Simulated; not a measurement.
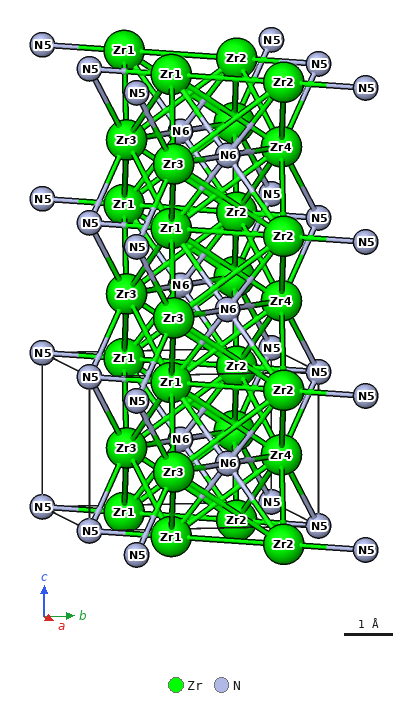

The input geometry of run 1 (ball-and-stick view of the cell of the calculation, repeated 2 × 1 × 3, seen slightly off an axis; atoms are numbered from 1 in the order of the input). An atom can appear more than once, as a periodic image.

# Two runs on Zr2N

System: Zr2N (6 atoms in the cell).
Method of run 1: DFT, PBEsol, plane waves, PAW, no spin polarisation.

The structure derives from a Materials Project entry. Text and figures count atoms from 1; the logs count them from 0 in places.

**The input, run 1**
```yaml
crystal:
  lattice:
    - [4.9404449362, 0.0, 0.0]
    - [0.0, 4.9404449362, 0.0]
    - [0.0, 0.0, 3.272622999]
  atoms:
    - { symbol: Zr, position: [0.2962523213, 0.2962523213, 0.0] }
    - { symbol: Zr, position: [0.7037476787, 0.7037476787, 0.0] }
    - { symbol: Zr, position: [0.7962523213, 0.2037476787, 0.5] }
    - { symbol: Zr, position: [0.2037476787, 0.7962523213, 0.5] }
    - { symbol: "N", position: [0.0, 0.0, 0.0] }
    - { symbol: "N", position: [0.5, 0.5, 0.5] }
basis:
  ecutwfc: 420
  ecutrho_ratio: 12
kpoints:
  mp_grid: { grid: [10, 10, 14] }
hamiltonian:
  xc: pbesol
scf:
  occupations: { method: gaussian, width: 0.15 }
output:
  forces: true
  eigenvalues: true
  stress: true
```

Launched with:
```bash
dft run input.yaml --threads 2 --pin off --max-ram 5120MiB --backend cpu --events-out ev --progress --plain --runs-dir out
```

Hardware: 2 threads of Intel Xeon @ 2.50GHz (Skylake/Cascade Lake), 192 GiB of memory available, shared host.

**Output, shortened to warnings, some set-up lines, iterations and results (run 1)**
```
Basis set: ecut = 420 eV, 1575 PW (Γ), exchange–correlation on 120×120×80 points (8 copies of the dense FFT grid, shifted against one another)
Symmetry: 16 space group operations
k-points: 168 of 1400
Initial density: superposition of atomic densities (neutral atoms: chi_scale 0, normalization atom), corrected by the library's trained network
[...]
SCF iter   1: F=—  HF=-17277.764493 eV  |F-HF|=—  |Δ(HF+E_count)|=         —  Δρ=8.13e-3  dr2=2.44e-2  ethr=1.77e-3  ⟨swp⟩=4.6  Hψ=23420  notcnv=0
SCF iter   2: F=—  HF=-17277.760945 eV  |F-HF|=—  |Δ(HF+E_count)|=   3.55e-3  Δρ=4.70e-3  dr2=8.95e-3  ethr=4.21e-5  ⟨swp⟩=1.1  Hψ=7233  notcnv=0
SCF iter   3: F=—  HF=-17277.759552 eV  |F-HF|=—  |Δ(HF+E_count)|=   1.39e-3  Δρ=8.83e-4  dr2=4.89e-4  ethr=1.54e-5  ⟨swp⟩=2.5  Hψ=9449  notcnv=0
SCF iter   4: F=—  HF=-17277.759481 eV  |F-HF|=—  |Δ(HF+E_count)|=   7.02e-5  Δρ=2.52e-4  dr2=2.47e-5  ethr=8.42e-7  ⟨swp⟩=2.0  Hψ=7395  notcnv=0
SCF iter   5: F=—  HF=-17277.759485 eV  |F-HF|=—  |Δ(HF+E_count)|=   3.43e-6  Δρ=3.88e-5  dr2=7.63e-7  ethr=4.26e-8  ⟨swp⟩=2.4  Hψ=10474  notcnv=0
SCF iter   6: F=-17277.759485 eV  HF=-17277.759485 eV  |F-HF|=1.02e-8  |Δ(HF+E_count)|=   5.29e-8  Δρ=9.79e-6  dr2=4.82e-8  ethr=1.72e-10  ⟨swp⟩=8.0  Hψ=24787  notcnv=0
SCF 1 converged in 6 iterations: F = -17277.759485 eV  dr2 = 4.82e-8
SCF converged after 6 iterations
Free energy (F): -17277.759485 eV
Harris-Foulkes:  -17277.759485 eV  (|F-HF|=1.02e-8)
Internal energy: -17277.720333 eV  (E = F + TS)
E sigma→0 (E₀):  -17277.739909 eV
Entropy (-TS):   -0.039152 eV (-6.525 meV/atom)
Fermi energy:    18.372582 eV
--- Per-component energies (eV) ---
  E_band       = -82.912177
  E_kinetic    = 1642.809299
  E_local      = -2338.611828  (includes V_loc(G=0)·N_el)
  E_nonlocal   = 417.034261
  E_hartree    = 749.669549
  E_xc         = -778.489518
  E_vxc        = -936.794120  (∫ρ·V_xc dr)
  E_paw        = -11847.309903  (= ΣΔE_a)
  E_vpaw       = -366.691521  (= ΣTr[D̂ρ^β])
  E_aug_tail   = -0.000000  (compensation charges beyond the density's cutoff)
  E_ewald      = -5123.541273
  E_core_change = 0.719079  (= ΣΔE_core)
  E_smearing   = -0.039152  (= −TS)
  E_closure    = 0.000000  (closes the sum)
  Σ components = -17277.759485   (vs F -17277.759485, Δ=0.00e0)
--- Forces (eV/Å), atoms counted from 1 ---
  atom   1  Zr    -0.12926434    -0.12926434     0.00000000
  atom   2  Zr     0.12926434     0.12926434     0.00000000
  atom   3  Zr    -0.12926434     0.12926434     0.00000000
  atom   4  Zr     0.12926434    -0.12926434     0.00000000
  atom   5  N      0.00000000    -0.00000000     0.00000000
  atom   6  N      0.00000000     0.00000000     0.00000000
  max |Σ_I F_I| component: 2.78e-17 eV/Å
--- Stress (GPa, compression-positive) ---
       50.595278       0.000000       0.000000
        0.000000      50.595278       0.000000
        0.000000       0.000000      28.618280
  P = ⅓ Tr σ = 43.2696 GPa (432.696 kbar)
```

For run 2 the input was changed thus:
```diff
-  ecutrho_ratio: 12
```

What does this change do to the results?

The energy doesn't change within 0.01 meV per atom. The number of SCF iterations is the same.

**Output, shortened to warnings, some set-up lines, iterations and results (run 2)**
```
Basis set: ecut = 420 eV, 1575 PW (Γ), exchange–correlation on 72×72×48 points (8 copies of the dense FFT grid, shifted against one another)
Symmetry: 16 space group operations
k-points: 168 of 1400
Initial density: superposition of atomic densities (neutral atoms: chi_scale 0, normalization atom), corrected by the library's trained network
[...]
SCF iter   1: F=—  HF=-17277.764410 eV  |F-HF|=—  |Δ(HF+E_count)|=         —  Δρ=8.11e-3  dr2=2.44e-2  ethr=1.77e-3  ⟨swp⟩=4.6  Hψ=23420  notcnv=0
SCF iter   2: F=—  HF=-17277.760887 eV  |F-HF|=—  |Δ(HF+E_count)|=   3.52e-3  Δρ=4.70e-3  dr2=8.95e-3  ethr=4.21e-5  ⟨swp⟩=1.1  Hψ=7233  notcnv=0
SCF iter   3: F=—  HF=-17277.759502 eV  |F-HF|=—  |Δ(HF+E_count)|=   1.39e-3  Δρ=8.84e-4  dr2=4.89e-4  ethr=1.54e-5  ⟨swp⟩=2.5  Hψ=9437  notcnv=0
SCF iter   4: F=—  HF=-17277.759432 eV  |F-HF|=—  |Δ(HF+E_count)|=   7.02e-5  Δρ=2.51e-4  dr2=2.47e-5  ethr=8.44e-7  ⟨swp⟩=2.0  Hψ=7395  notcnv=0
SCF iter   5: F=—  HF=-17277.759489 eV  |F-HF|=—  |Δ(HF+E_count)|=   5.71e-5  Δρ=3.88e-5  dr2=7.65e-7  ethr=4.26e-8  ⟨swp⟩=2.4  Hψ=10470  notcnv=0
SCF iter   6: F=-17277.759489 eV  HF=-17277.759489 eV  |F-HF|=1.01e-8  |Δ(HF+E_count)|=   5.19e-8  Δρ=9.77e-6  dr2=4.80e-8  ethr=1.72e-10  ⟨swp⟩=8.0  Hψ=24782  notcnv=0
SCF 1 converged in 6 iterations: F = -17277.759489 eV  dr2 = 4.80e-8
SCF converged after 6 iterations
Free energy (F): -17277.759489 eV
Harris-Foulkes:  -17277.759489 eV  (|F-HF|=1.01e-8)
Internal energy: -17277.720337 eV  (E = F + TS)
E sigma→0 (E₀):  -17277.739913 eV
Entropy (-TS):   -0.039152 eV (-6.525 meV/atom)
Fermi energy:    18.372581 eV
--- Per-component energies (eV) ---
  E_band       = -82.912174
  E_kinetic    = 1642.809293
  E_local      = -2338.612070  (includes V_loc(G=0)·N_el)
  E_nonlocal   = 417.034232
  E_hartree    = 749.669532
  E_xc         = -778.489518
  E_vxc        = -936.794114  (∫ρ·V_xc dr)
  E_paw        = -11847.309899  (= ΣΔE_a)
  E_vpaw       = -366.691514  (= ΣTr[D̂ρ^β])
  E_aug_tail   = 0.000286  (compensation charges beyond the density's cutoff)
  E_ewald      = -5123.541273
  E_core_change = 0.719079  (= ΣΔE_core)
  E_smearing   = -0.039152  (= −TS)
  E_closure    = -0.000000  (closes the sum)
  Σ components = -17277.759489   (vs F -17277.759489, Δ=0.00e0)
--- Forces (eV/Å), atoms counted from 1 ---
  atom   1  Zr    -0.12926586    -0.12926586     0.00000000
  atom   2  Zr     0.12926586     0.12926586     0.00000000
  atom   3  Zr    -0.12926586     0.12926586     0.00000000
  atom   4  Zr     0.12926586    -0.12926586     0.00000000
  atom   5  N      0.00000000    -0.00000000     0.00000000
  atom   6  N      0.00000000     0.00000000     0.00000000
  max |Σ_I F_I| component: 2.78e-17 eV/Å
--- Stress (GPa, compression-positive) ---
       50.595290       0.000000       0.000000
        0.000000      50.595290       0.000000
        0.000000       0.000000      28.618314
  P = ⅓ Tr σ = 43.2696 GPa (432.696 kbar)
```

**The two runs side by side**

```tsv
quantity	run 1	run 2
outcome	converged	converged
free energy per atom (eV)	−2879.6266	−2879.6266
energy per atom, smearing taken to zero (eV)	−2879.6233	−2879.6233
gap on the mesh (eV)	0.00	0.00
pressure (GPa)	43.27	43.27
largest force (eV/Å)	0.183	0.183
SCF iterations	6	6
irreducible k-points	168	168
plane waves at Γ	1575	1575
wall time (shared host)	19 s	18 s
```

For both runs: The cell is under a pressure of 43 GPa at this level, so it is not at its volume of zero pressure.
